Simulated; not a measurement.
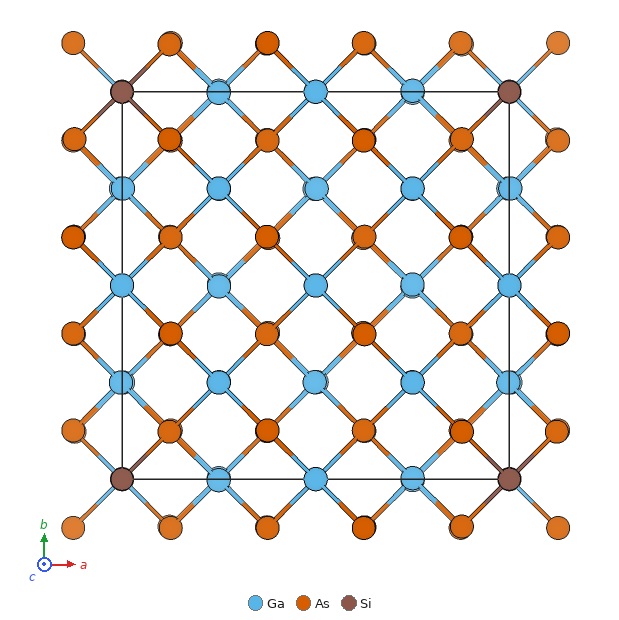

Ball-and-stick drawing of the structure, looking along the c axis. The wireframe shows the drawn cell (a repeat of the simulation cell). A few atoms beyond the faces are included.

Edges and angles: a = 11.316 Å, b = 11.316 Å, c = 11.316 Å, α = 90.00°, β = 90.00°, γ = 90.00°.

Contacts drawn as bonds: As–Ga up to 3.07 Å, As–Si up to 2.67 Å (cut-off distances).

The composition is Ga$_{15}$SiAs$_{16}$.

Q: What is the coordination of Ga?

A: Each Ga has four As in a tetrahedral arrangement at about 2.4 Å.

Q: What surrounds each Si atom?

A: Each Si has four As in a tetrahedral arrangement at about 2.4 Å.

Q: How far does the bonding extend?

A: The bonds build a three-dimensional framework.

Provenance: a structure listed in the Materials Project, repeated into a supercell with a point defect put in. The atoms were relaxed in a fixed cell with the program, DFT PBEsol, scalar-relativistic, plane waves, PAW.

The PBEsol relaxation behind this (32 atoms in its input) took 21 min of wall time on 4 threads of Intel Xeon at 2.7 GHz, with a peak memory of 5.9 GiB. The host was shared with other jobs. The program was a development build.
